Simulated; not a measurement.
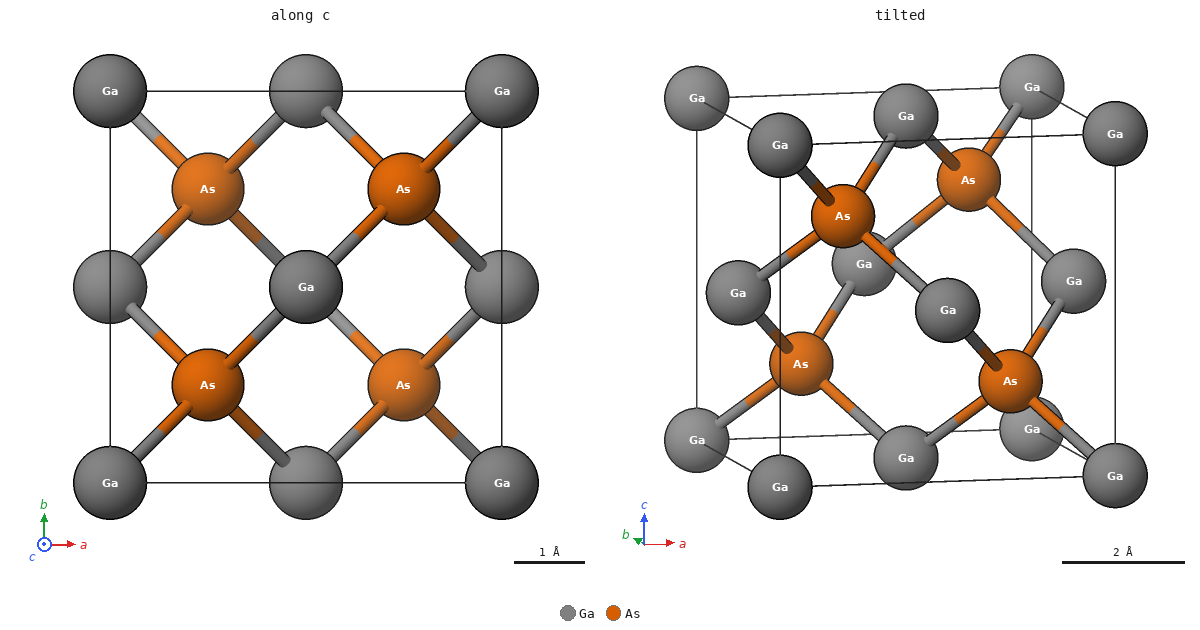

We look at a ball-and-stick model of the crystal along the c axis and slightly off an axis. The lines enclose the simulation cell; boundary atoms appear with their images.

Input for the calculation:
```yaml
crystal:
  lattice:
    - [5.6664073074, 0.0, 0.0]
    - [0.0, -5.6664073074, 0.0]
    - [0.0, 0.0, -5.6664073074]
  atoms:
    - { symbol: Ga, position: [0.0, 0.0, 0.0] }
    - { symbol: Ga, position: [0.5, 0.5, 0.0] }
    - { symbol: Ga, position: [0.5, 0.0, 0.5] }
    - { symbol: Ga, position: [0.0, 0.5, 0.5] }
    - { symbol: As, position: [0.75, 0.75, 0.7711774399] }
    - { symbol: As, position: [0.25, 0.25, 0.75] }
    - { symbol: As, position: [0.25, 0.75, 0.25] }
    - { symbol: As, position: [0.75, 0.25, 0.25] }
basis:
  ecutwfc: 500
kpoints:
  mp_grid: { grid: [6, 6, 6] }
hamiltonian:
  xc: r2scan
scf:
  occupations: { method: gaussian, width: 0.05 }
output:
  forces: true
  stress: true
  eigenvalues: true
```
Run as:
```sh
dft run input.yaml --threads 1 --pin off --max-ram 2560MiB --backend cpu --events-out ev --progress --plain --runs-dir out
```

Level of theory and settings: DFT r2SCAN, scalar-relativistic, plane waves, PAW, plane-wave cutoff 500 eV, a 6×6×6 mesh of k-points, Gaussian smearing of 0.05 eV, no spin polarisation.

Question: Predict the gap.

Answer: A semiconductor at this level, with a gap of 0.87 eV on the k-mesh (the true edges may lie between mesh points, so the gap can be somewhat smaller).

Question: How far is the cell from zero pressure?

Answer: The computed pressure is 0.1 GPa, close to zero. The stress isn't hydrostatic: its largest component is 0.7 GPa in size.

The cell started as a structure as deposited in the Crystallography Open Database. The cell was then strained or its atoms displaced on purpose. A calculation with the program used it as input.

At this level of theory the run's own cell isn't at rest (force components up to 1.3 eV/Å), so its distances can differ from those at equilibrium, the more so the softer the solid.

Run time: the r2SCAN single point behind this (8 atoms in its input) needed 2.7 min of wall time on one thread of Arm Neoverse V1, with a peak memory of 1 GiB. The host was shared, and the program was a development build.
